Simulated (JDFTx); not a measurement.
# Ti: 7 runs along one coordinate

System: Ti (2 atoms in the cell).
Method: Kohn-Sham DFT of a periodic cell, PBEsol, PseudoDojo-SR-PBEsol-0.4.1-standard, no spin polarisation (JDFTx 1.7.0 (patched build)).

The 7 runs differ only in the geometry, by an even scaling of the cell at fixed fractional positions. The structure derives from an entry of the Crystallography Open Database.

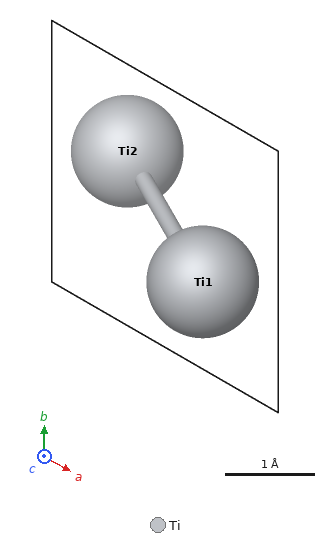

Figure 1. The structure of run 4 (ball-and-stick view of the cell of the calculation, along the c axis; atoms are numbered from 1 in the order of the input).

## Input of run 4
```
lattice \
    5.5746920676    -2.7873460338     0.0000000000 \
    0.0000000000     4.8278249489     0.0000000000 \
    0.0000000000     0.0000000000     8.8439182632
coords-type Lattice
ion Ti     0.6666666667     0.3333333333     0.7500000000 1
ion Ti     0.3333333333     0.6666666667     0.2500000000 1

ion-species pseudo/Ti.upf
elec-cutoff 42 336
elec-ex-corr gga-PBEsol
kpoint-folding 10 10 6
elec-smearing Fermi 0.0018374661
elec-n-bands 18
electronic-SCF nIterations 100 energyDiffThreshold 1e-09
electronic-minimize nIterations 30 energyDiffThreshold 1e-7
forces-output-coords Cartesian

dump-name run.$VAR
dump End Ecomponents EigStats BandEigs Kpoints Forces Stress
```

Command:
```bash
jdftx -c 1 -i Ti.in -o Ti.out
```

Lattice vectors (Å) and fractional positions of run 4:
```
   2.950000    0.000000    0.000000
  -1.475000    2.554775    0.000000
   0.000000    0.000000    4.680000
Ti  0.666667  0.333333  0.750000
Ti  0.333333  0.666667  0.250000
```

Run 6 differs from it as follows:
```diff
-    5.5746920676    -2.7873460338     0.0000000000 \
-    0.0000000000     4.8278249489     0.0000000000 \
-    0.0000000000     0.0000000000     8.8439182632
+    5.6480516918    -2.8240258458     0.0000000000 \
+    0.0000000000     4.8913562470     0.0000000000 \
+    0.0000000000     0.0000000000     8.9602989551
```

## Results, with one run withheld

| run | volume per atom (Å³) | free energy per atom, from the lowest run given (meV) | pressure (GPa) |
| --- | --- | --- | --- |
| 1 | 16.577 | 0.00 | 1.15 |
| 2 | 16.930 | 0.20 | −1.33 |
| 3 | 17.283 | 5.62 | −3.58 |
| 4 | 17.636 | 15.80 | −5.68 |
| 5 | 17.988 | 30.31 | −7.53 |
| 6 | 18.341 | ? | ? |
| 7 | 18.694 | 70.80 | −10.79 |

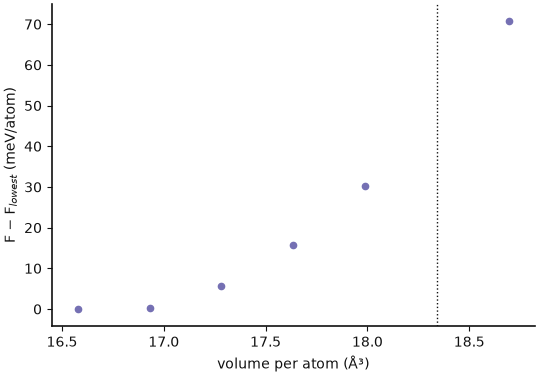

Figure 2. Free energy per atom of the runs given; the dotted line marks run 6.

What should run 6 give?

A cubic polynomial in V^(−2/3) (the Birch–Murnaghan form), fitted to the 6 runs given, misses them by at most 0.02 meV per atom. With x = V^(−2/3) − 0.14838 Å⁻², it reads F = 11.228 − 5350.9 x + 6.095e+05 x² − 9.0912e+05 x³ (meV per atom). At run 6 it gives 48.76 meV per atom, and the run itself gives 48.76. The slope of the fit gives a pressure −dF/dV of −9.22 GPa there, and the run prints −9.23 GPa. The fit has its minimum at 16.740 Å³ per atom, where V d²F/dV² gives 119 GPa. Cell shape and fractional positions are held, so this is the stiffness under even scaling; the relaxed bulk modulus wasn't computed.

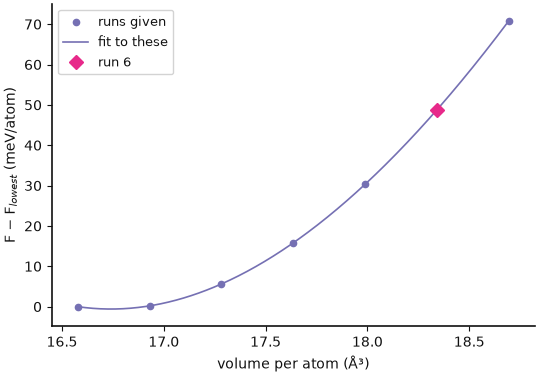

Figure 3. The fit and the withheld run.

## Some lines of the output (run 6)
```
[...]
unit cell volume = 247.543
     Etot =     -116.5688658615353290
        F =     -116.5696014210367224
	HOMO-LUMO gap: +0.000387
	Optical gap  : +0.005834 at state 54 ( [ +0.300000 +0.300000 +0.333333 ] spin 0 )
```

Time and hardware: 7 timed runs behind this (PBEsol equation of state; inputs of 2 atoms) took 89 s to 2.4 min of wall time each (median 2.3 min), on one thread of Intel Xeon 6975P-C (Granite Rapids). The hosts were shared with other jobs, which can slow a run.
